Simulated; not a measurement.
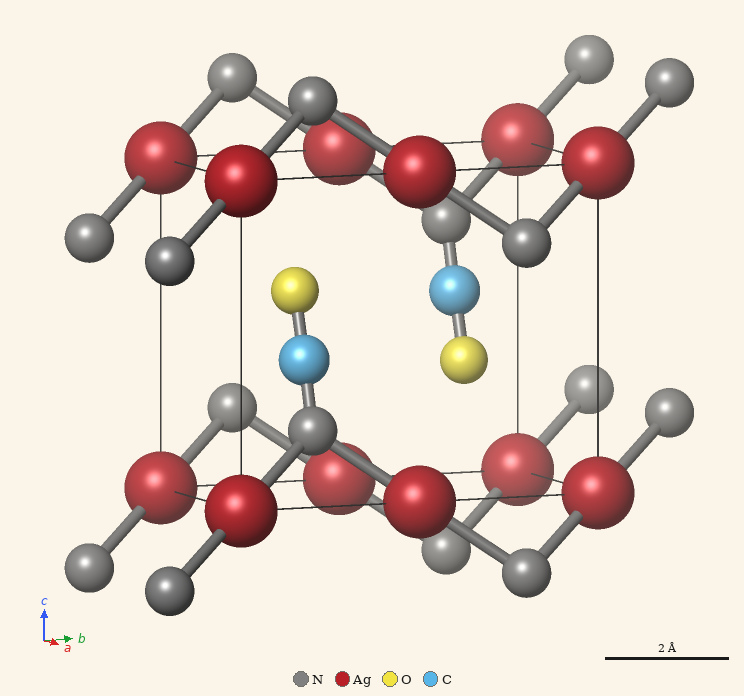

A ball-and-stick picture of a crystal structure, seen slightly off an axis. The conventional unit cell is outlined; an atom on or near a face, edge or corner is repeated at each equivalent position. The bonded neighbours beyond the faces are included. Cell: a = 3.40 Å, b = 6.33 Å, c = 5.44 Å, α = 90.00°, β = 90.00°, γ = 90.00°.

About the cell: it is a structure as deposited in the Crystallography Open Database, scaled to 98.2 % of the listed volume, and it is unrelaxed. The program was used for an electronic-structure calculation on it.

### In words:

Its composition is AgCNO. Space group: P2_1/m (No. 11). Lattice: primitive monoclinic. One cell contains 2 Ag, 2 C, 2 N, 2 O, 8 atoms in all. N bonds to two Ag and one C (about 2.1 Å to Ag, 1.2 Å to C). Ag is coordinated by two N in a linear arrangement at about 2.1 Å. O is linked to one C at about 1.2 Å. C is surrounded by one N and one O in a linear arrangement (about 1.2 Å to N, 1.2 Å to O). Some metal-metal contacts may not be counted. The bonds build AgCNO chains along [010].

Method used: DFT, PAW plane waves, PBE0. It ran with plane-wave cutoff 420 eV, k-points about 0.62 Å⁻¹ apart, Fermi-Dirac smearing of 0.1 eV, no spin polarisation.

### What does the calculation say: metal or gapped?

An insulator at this level, with a gap of 5.41 eV on the k-mesh.

### What charge does Bader's analysis assign to each element?

Ag +0.65 e; C +2.15 e; N -1.51 e; O -1.30 e.

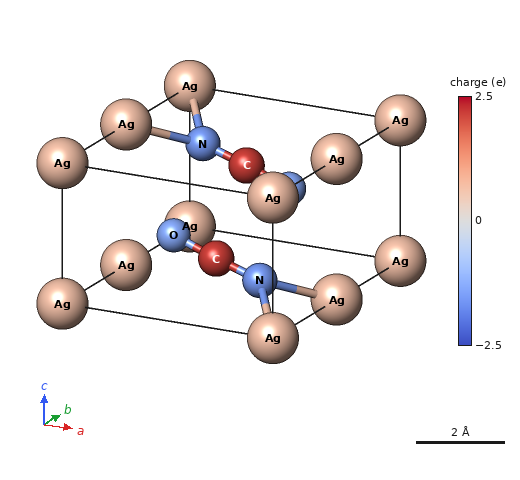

The atoms coloured by those charges. The run's cell of 8 atoms is drawn, so axes and origin can differ from the first picture.

### Does the calculation find this structure at rest?

No. The largest force is 1.34 eV/Å, on O. The pressure is 5.5 GPa, so the cell would expand. The stress isn't hydrostatic: its largest component is 10.7 GPa in size.

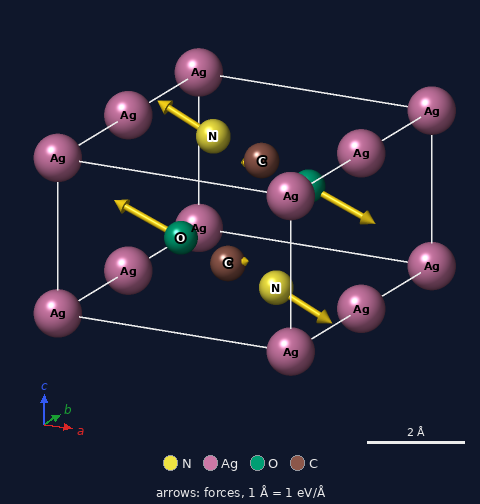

The forces as arrows. The run's cell of 8 atoms is drawn, so axes and origin can differ from the first picture.

Timing: the run behind this (8 atoms in its input) took 1.9 min on 2 threads (processor not recorded). The program was a development build.
